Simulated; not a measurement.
NiO

The calculation's input:

```
crystal:
  lattice:
    - [2.9464519461, 0.0, 0.0]
    - [0.0, 2.9464519461, 0.0]
    - [1.4732259731, 1.4732259731, 2.027632556]
  atoms:
    - { symbol: Ni, position: [0.0, 0.0, 0.0], spin: 1.15 }
    - { symbol: O, position: [0.5, 0.5, 0.0], spin: 0.21 }
basis:
  ecutwfc: 420
kpoints:
  mp_grid: { grid: [12, 12, 17] }
hamiltonian:
  xc: pbesol
scf:
  occupations: { method: gaussian, width: 0.1 }
output:
  forces: true
  stress: true
  eigenvalues: true
  populations: true
  write_density: true
  write_potential: true
  elf: true
  volumetric_format: npy
magnetization:
  spin_polarized: true
```

Launched as:

```sh
dft run input.yaml --threads 4 --pin off --max-ram 10240MiB --backend cpu --events-out ev --progress --plain --runs-dir out
```

Below, planes, directions and counts refer to the conventional cell (a = 2.95 Å, b = 2.95 Å, c = 4.06 Å, α = 90.00°, β = 90.00°, γ = 90.00°).

Space group I4/mmm; changed on purpose from its base cell (band edges of the strained film's bulk); spin-polarised.

Theory: DFT PBEsol, scalar-relativistic, plane waves, PAW.

The density is the valence pseudo-density of a PAW calculation; it isn't the true density close to the nuclei.

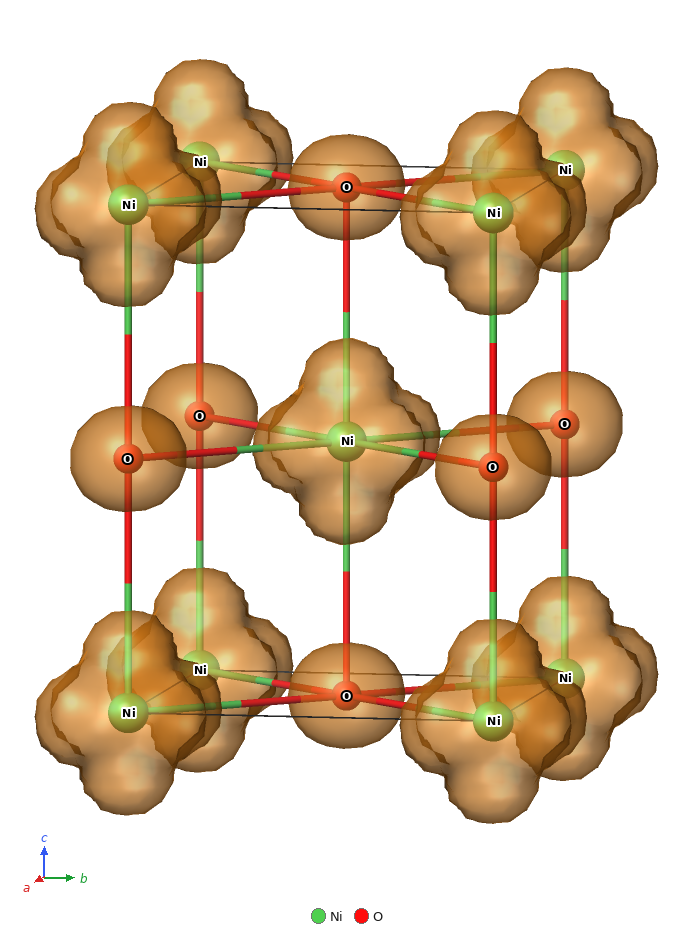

Figure 1. Isosurfaces of the spin density at +0.15 (orange) and −0.15 e/Å³ (purple), seen slightly off an axis. Sticks mark near contacts.

Describe the spin distribution.

The spin density sits on Ni: +1.0 μB (×2) in one cell of 4 atoms, with smaller moments on other sites: O (up to +0.19 μB): parallel moments (a ferromagnetic arrangement) in this solution. The cell of the calculation (2 atoms) carries 1.3 μB of net spin moment. Only one sign reaches the isovalue.

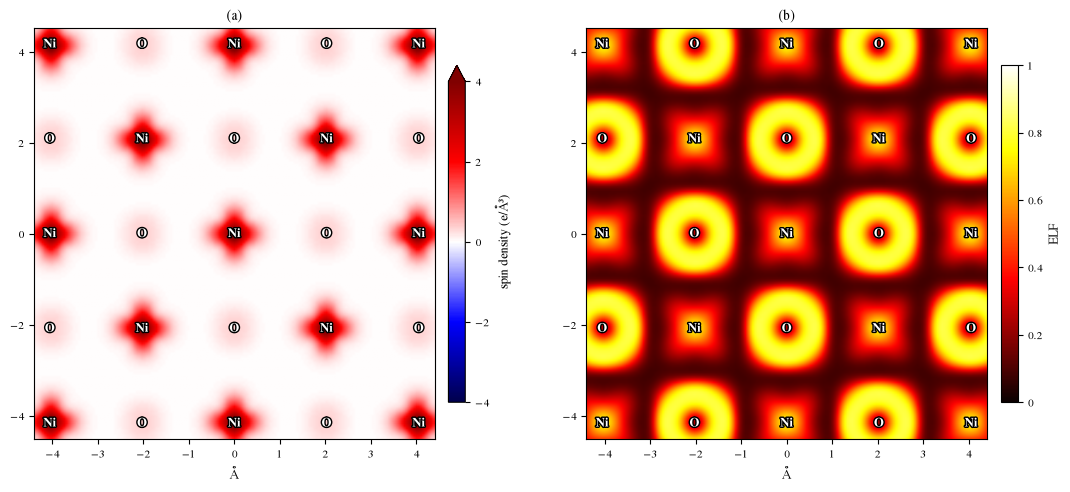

Figure 2. (a) spin density (up minus down); (b) ELF on the (110) plane of the conventional cell.

What do the fields say about this system?

- Atoms in the plane: Ni and O.
- Ni–O (2.03 Å): the ELF peaks at about 0.80 in the valence shell of O, 0.6 Å from its nucleus, and is about 0.15 at the midpoint (no localised pair shows between them).
- Ni–O (2.08 Å): the ELF peaks at about 0.80 in the valence shell of O, 0.6 Å from its nucleus, and is about 0.15 at the midpoint (no localised pair shows between them).
- The features right at Ni lie inside the PAW spheres, where the map follows smoothed inner orbitals and isn't to be read closely.

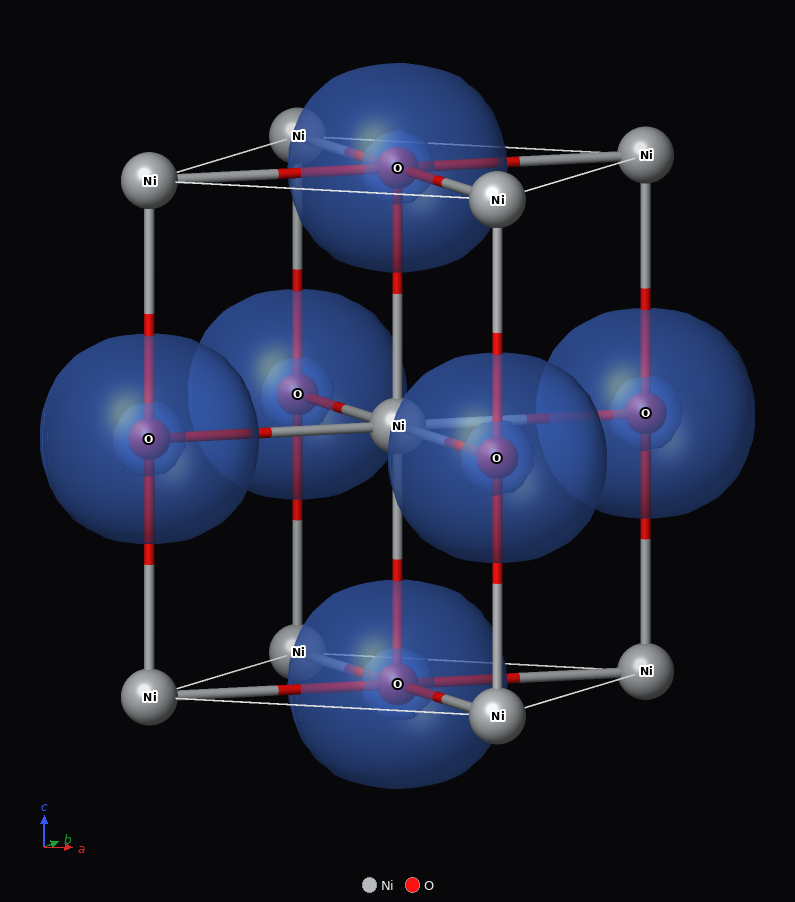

Figure 3. Isosurface of the ELF at 0.6 (blue), seen slightly off an axis. Core shells and regions of very low density are left out. Sticks mark near contacts.

Where are the electrons localised?

The surface consists of two regions wrapped around O (the valence shell of each), counted in one cell of 4 atoms. Any copies at cell faces, edges or corners count once.

Does the calculation give a band gap?

It has no gap at the Fermi level in this calculation; for some compounds with open d or f shells that is a failure of the functional, or of the magnetic order tried, and not a property.

The PBEsol single point behind this (2 atoms in its input) took 18 s on 4 threads of Arm Neoverse V1, with a peak memory of 0.62 GiB. The host was shared, so the time is rough. The program was a development build.
